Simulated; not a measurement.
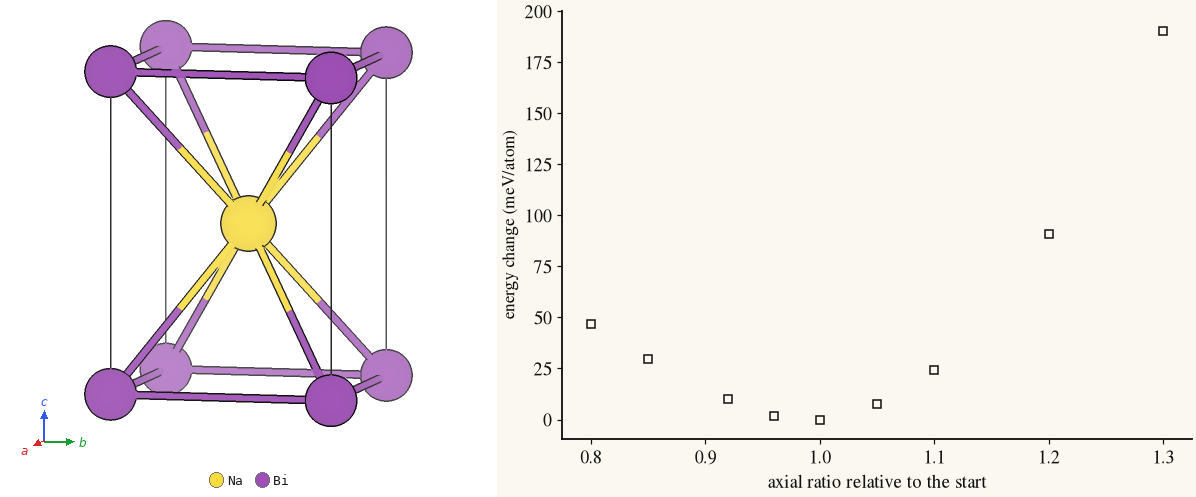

Plotted: energy change against relative axial ratio for NaBi, space group P4/mmm (No. 123). The cell is drawn beside the plot.

Structure:
```xyz
2
Lattice="3.4052 0.0000 0.0000 0.0000 3.4052 0.0000 0.0000 0.0000 4.8671" Properties=species:S:1:pos:R:3 pbc="T T T"
Na    1.7026    1.7026    2.4336
Bi    0.0000    0.0000    0.0000
```

Method: deformation of a crystal at fixed volume, lengths along the axis scaled against those across it, fractional coordinates fixed, by plane-wave density functional theory with PAW datasets, free energies less that of the undisturbed cell; scalar-relativistic. Level: PBE, no spin polarisation.

| setting | value |
| --- | --- |
| wave cutoff | 420 eV |
| k mesh | 8×8×6 |
| occupations | Gaussian |
| smearing width | 0.15 eV |
| k shift | (0, 0, 0) (mesh steps) |
| start | as given |
| path | tetragonal |
| axis direction | (0, 0, 1) (Cartesian unit vector) |

### Where does the curve of the energy change have its lowest point?

The lowest computed point is at relative axial ratio 1.00 (0 meV/atom).

Note: coarse k mesh; reference crystal is not relaxed; the atomic fractions, and in a volume scan the shape, are frozen while scaling, which makes layered, chain and framework solids too stiff.

Timing: 9 of the runs behind this (PBE single point; inputs of 2 atoms) took 4.7 to 6.5 s of wall time each (median 5.1 s), on one thread of Arm Neoverse N1. Launch command: `dft run input.yaml --threads 1 --pin off --max-ram 1536MiB --backend cpu --events-out ev --progress --plain --runs-dir out`. The hosts were shared, and the program was a development build.
